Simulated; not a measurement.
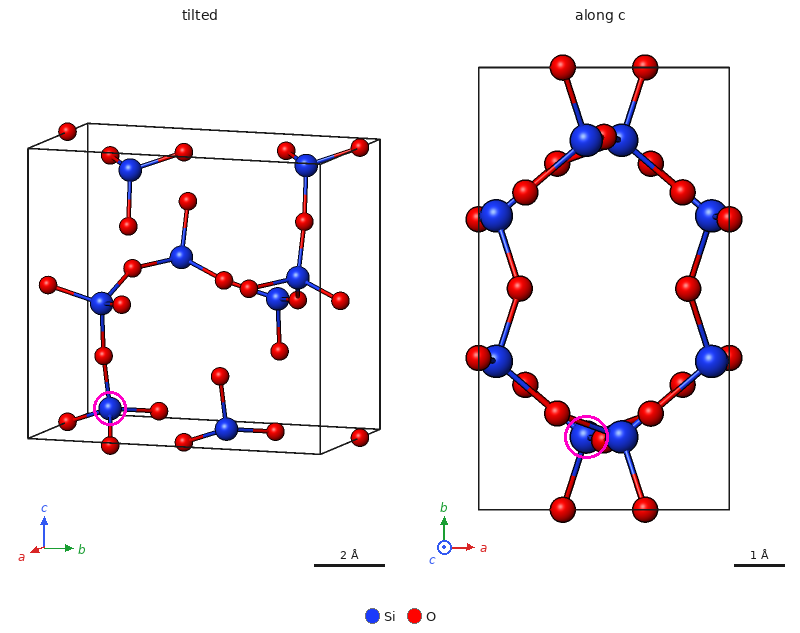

We look at a ball-and-stick model of the crystal slightly off an axis and along the c axis. The outline marks the drawn cell (a repeat of the simulation cell). The neighbours of the ringed atom that lie outside the box are added in fainter colours.

Cell constants: a = 5.05 Å, b = 8.90 Å, c = 8.40 Å, α = 90.00°, β = 90.00°, γ = 90.00°.

Contacts drawn as bonds: O–Si up to 2.05 Å (cut-off distances).

The composition is SiO$_{2}$.

Describe the coordination of O.

Answer. Two Si at about 1.6 Å.

Describe the circled atom and its bonds.

Answer. It is a silicon atom, bonded to four O in a tetrahedral arrangement at about 1.6 Å.

What kind of network do the bonds form?

Answer. The bonds build a three-dimensional framework.

The cell started as a structure listed in the Materials Project. Relaxation method: DFT, PBE, plane waves, PAW.

Run time: the PBE relaxation behind this (12 atoms in its input) needed 43 s on one NVIDIA H100 GPU, with 2 threads of AMD EPYC 7R13 (Zen 3). The host was shared, so the time is rough. The program was a development build.
